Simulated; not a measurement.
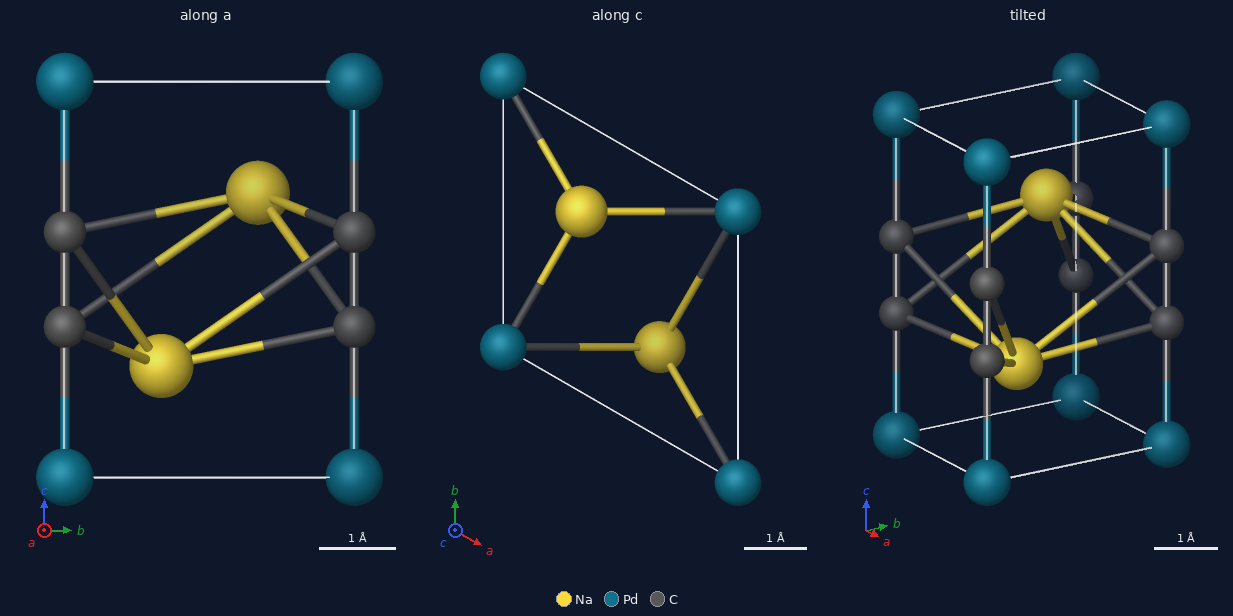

The crystal in a ball-and-stick representation, seen along the a axis, along the c axis and slightly off an axis. The parallelepiped is the conventional unit cell.

Cell parameters: a = 4.437 Å, b = 4.437 Å, c = 5.253 Å, α = 90.00°, β = 90.00°, γ = 120.00°.

Determine the stoichiometry.

Answer. Na$_{2}$PdC$_{2}$. The cell holds 2 Na, 1 Pd, 2 C, counting shared atoms by their share.

Determine the space group.

Answer. P-3m1 (No. 164), with Na on 2d, Pd on 1a and C on 2c.

It goes back to a structure listed in the Materials Project. Earlier steps of the study, as a rule a relaxation of our own, may have changed the cell and positions, so they can lie some per cent off the listed ones. It was the input of a calculation with the program.

At this level of theory the run's own cell isn't at rest (force components up to 1.4 eV/Å), so its distances can differ from those at equilibrium, the more so the softer the solid.

Time and hardware: the HSE06 single point behind this (5 atoms in its input) needed 34 s of wall time on 4 threads of AMD EPYC (Zen 3), with a peak memory of 1.6 GiB. The host was shared, so the time is rough. The program was a development build.
